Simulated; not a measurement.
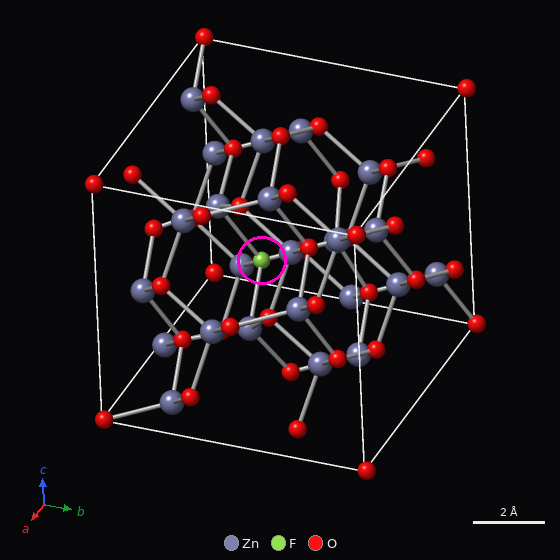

The crystal in a ball-and-stick representation, seen from a general direction. Thin lines show the supercell, with boundary atoms drawn in all their periodic places. The host is ZnO, in a cell of 48 sites, and the cell carries a charge of -1. A ring marks the defect's site.

Question: What defect is present?

Answer: Fluorine on an oxygen site (a substitutional impurity). It is bonded to four Zn in a tetrahedral arrangement at about 2.2 Å.

The atoms were relaxed in the host's cell with DFT PBE, scalar-relativistic, plane waves, PAW.

Run time: the PBE relaxation behind this (48 atoms in its input) took 91 s of wall time on 4 threads of Arm Neoverse V1, with a peak memory of 1.8 GiB. The machine was shared, and the program was a development build.
